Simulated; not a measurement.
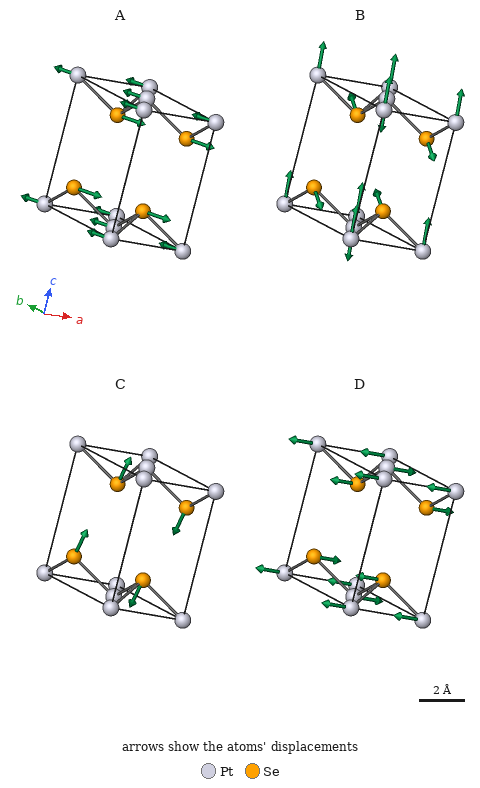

Four modes of solid PtSe$_{2}$ at the zone centre of a doubled cell, in no order (one member of each degenerate set). The green arrows give the relative displacements of the atoms. A ball-and-stick model of the cell of the calculation, seen from a free direction.

Computed with DFT PBE, scalar-relativistic, plane waves, PAW. (plane-wave cutoff 420 eV; k-point mesh 8 × 8 × 8; occupations gaussian; smearing width 0.05 eV; no spin polarisation)

Frequencies are those without the non-analytic (LO–TO) term.

Order them from the lowest to the highest frequency (imaginary ones first).

Answer. B (79 cm⁻¹), D (98 cm⁻¹), C (161 cm⁻¹), A (213 cm⁻¹). B, non-degenerate: Atoms of one kind move against one another, with no net shift of any sublattice; the Pt–Se bond lengths don't change to first order, so for these it is a bending, tilting or sliding motion; the kinetic energy is shared as Pt 60 %, Se 40 %. D, non-degenerate: All motion is along a of the drawn cell; atoms of one kind move against one another, with no net shift of any sublattice; it mainly bends the Pt–Se bonds; the kinetic energy is shared as Pt 59 %, Se 41 %. C, non-degenerate: The Pt atoms stay at rest; all motion is roughly along [1 0 2] of the drawn cell; atoms of one kind move against one another, with no net shift of their sublattice; it stretches short Pt–Se bonds (2.53 Å). A, doubly degenerate: The Se sublattice moves against the Pt sublattice, along [1 −1 0] of the drawn cell; the kinetic energy is shared as Se 55 %, Pt 45 %.

Limits of the set-up: without a dispersion correction the spacing of layers or molecules that only dispersion holds together is unreliable.

Run time: the PBE phonon run behind this took 8.2 min (wall time) on 2 threads of Arm Neoverse V2, with a peak memory of 2.1 GiB. The command was `dft run input.yaml --threads 2 --pin off --max-ram 5120MiB --backend cpu --events-out ev --progress --plain --runs-dir out`. The host was shared, and the program was a development build.
